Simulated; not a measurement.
System: SnO₂ (space group P4_2/mnm).

Computed with an electronic-structure code: third-order Birch-Murnaghan fit to density functional energies at scaled volumes of the given relaxed cell, shape and atoms relaxed at each volume (as far as symmetry leaves them free); energies count from the fitted minimum; plane waves with PAW datasets, Γ-centred k mesh. All runs: no spin polarisation.

```csv
setting,value
k mesh,6×6×6
occupations,Gaussian
smearing width,0.02 eV
```

Settings that differ: r2SCAN: wave cutoff 500 eV; LDA: wave cutoff 420 eV.

What does the calculation give for the pressure against volume, with one curve for each functional? The cases: r2SCAN; LDA.

The fitted equilibrium volumes, smallest first, are LDA 11.86, r2SCAN 12.09 Å³/atom. The fitted bulk moduli, smallest first, are r2SCAN 201, LDA 202 GPa. For r2SCAN, the pressure falls from 35.68 GPa at volume 10.634 Å³/atom to −14.72 GPa at 13.292 Å³/atom, and changes sign near 12.09 Å³/atom. For LDA, the pressure falls from 35.38 GPa at volume 10.435 Å³/atom to −14.81 GPa at 13.044 Å³/atom, and changes sign near 11.86 Å³/atom.

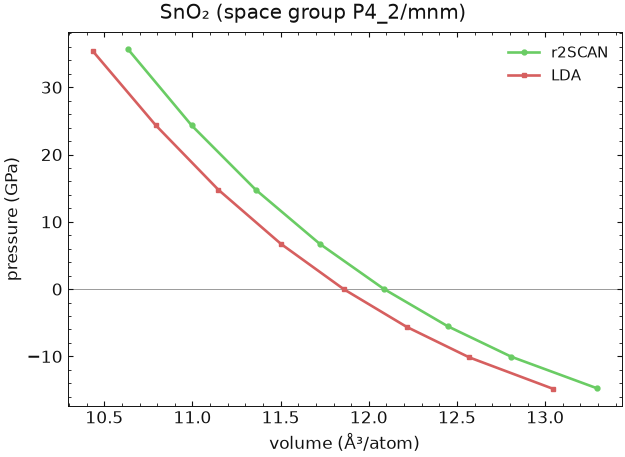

Caveats: a crossing between the sampled k points may be missed (LDA); structure snapped to symmetry.

Time and hardware: 16 of the runs behind this (inputs of 12 atoms) needed 25 s to 4 min of wall time each (median 71 s), on 2 threads of various AMD EPYC and Arm Neoverse processors. Of these: LDA fixed-volume relaxation (7 runs), 25 s to 4 min each; r2SCAN cell relaxation, 2.2 min. Each time covers all that its run computed. The hosts were shared with other jobs. The program was a development build.
